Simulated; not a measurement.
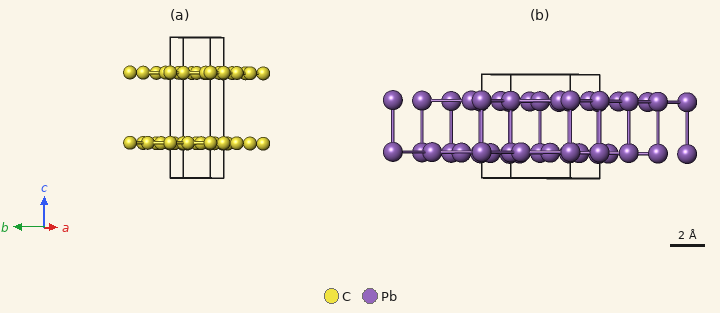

Left: crystalline C (set up in P6_3/mmc). Right: the same structure after one change, at the same scale. The picture is a ball-and-stick view of the cell of the calculation, repeated 4 × 2 × 1 with one cell outlined, seen from a free direction.

Theory: DFT PBE, scalar-relativistic, plane waves, PAW. (plane-wave cutoff 420 eV; occupations gaussian; smearing width 0.1 eV; no spin polarisation) The k-mesh is chosen for each cell (18×18×6, 12×12×8).

Question: What was changed?

Answer: Every carbon atom is replaced by lead, which gives Pb. Cell and atoms are relaxed again (to zero pressure within 0.1 GPa, forces under 0.01 eV/Å).

Question: How do the computed properties respond?

Answer: The volume per atom goes from 11.15 to 40.06 Å³. The drawn cell changes as follows: a = b 2.467 → 5.447 Å (+120.8 %), c 8.465 → 6.236 Å (−26.3 %); the volume changes by +259.3 %. The space group stays P6_3/mmc (No. 194).

Limits of the set-up: without a dispersion correction the spacing of layers or molecules that only dispersion holds together is unreliable.

Of two of the runs behind this (PBE cell relaxation; inputs of 4 atoms), the shorter took 2.6 s of wall time and the longer 2.2 min, on 1 to 4 threads of Arm Neoverse V1 or Intel Xeon Platinum 8259CL (Skylake/Cascade Lake). The hosts were shared, and the program was a development build.
